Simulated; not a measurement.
System: SrTe.

Input file:

```
crystal:
  lattice:
    - [6.7188884341, 0.0, 0.0]
    - [0.0, -6.7188884341, 0.0]
    - [0.0, 0.0, -6.7188884341]
  atoms:
    - { symbol: Sr, position: [0.5, 0.0, 0.0] }
    - { symbol: Sr, position: [0.0, 0.5, 0.0] }
    - { symbol: Sr, position: [0.0, 0.0, 0.5] }
    - { symbol: Sr, position: [0.5, 0.5, 0.5] }
    - { symbol: Te, position: [0.0, 0.0, 0.0] }
    - { symbol: Te, position: [0.5, 0.5, 0.0] }
    - { symbol: Te, position: [0.5, 0.0, 0.5] }
    - { symbol: Te, position: [0.0, 0.5, 0.5] }
basis:
  ecutwfc: 420
kpoints:
  mp_grid: { grid: [6, 6, 6] }
hamiltonian:
  xc: pbe
scf:
  occupations: { method: gaussian, width: 0.02 }
output:
  forces: true
  stress: true
  eigenvalues: true
  write_density: true
  write_potential: true
  elf: true
  volumetric_format: npy
relax:
  adjacent_minimum: "off"
  f_tol: 0.015
  max_steps: 60
  cell: { stress_tol: 0.15 }
```

Command:

```sh
dft run input.yaml --threads 1 --pin off --max-ram 2560MiB --backend cpu --events-out ev --progress --plain --runs-dir out
```

Below, planes, directions and counts refer to the conventional cell (a = 6.72 Å, b = 6.72 Å, c = 6.72 Å, α = 90.00°, β = 90.00°, γ = 90.00°).

The fields are those of the relaxed geometry.

Space group Fm-3m; a cell that goes back to a database of computed crystals (as listed there, or changed since), not necessarily the ambient phase.

Theory: DFT PBE, scalar-relativistic, plane waves, PAW.

Q: Predict the valence pseudo-density and electron localisation function between the atoms.

A: Sr–Te (3.36 Å): ρ at the midpoint is about 0.14 e/Å³, with its minimum of 0.12 e/Å³ about 1.5 Å from Sr; the ELF peaks at about 0.75 in the valence shell of Te, 1.3 Å from its nucleus, and drops to about 0.10 between the two atoms.

Q: Metal or insulator at this level of theory?

A: It is gapped, with a Kohn–Sham gap of 1.8 eV on the k-point mesh, an upper bound to the gap of this method.

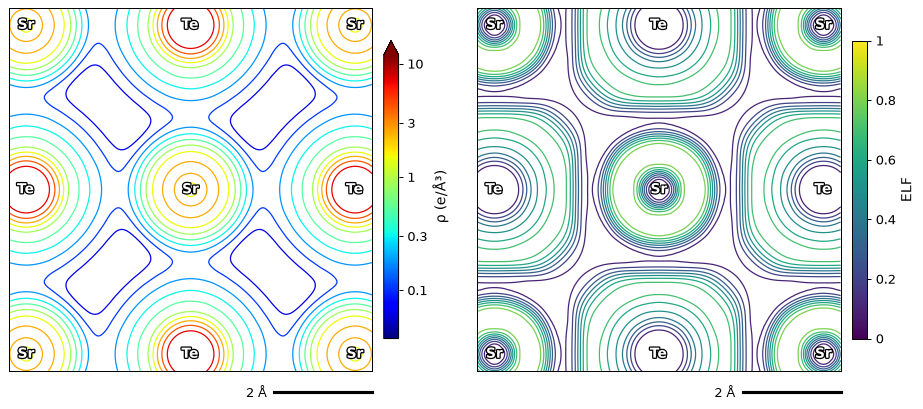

Computed valence pseudo-density and electron localisation function on the (001) plane of the conventional cell, in this order. 

Core electrons are frozen (PAW), and the valence fields are smoothed inside the atomic spheres.

The PBE cell relaxation behind this (8 atoms in its input) took 51 s of wall time on one thread of Intel Xeon Platinum 8375C (Ice Lake), with a peak memory of 0.71 GiB. The host was shared, so the time is rough. The program was a development build.
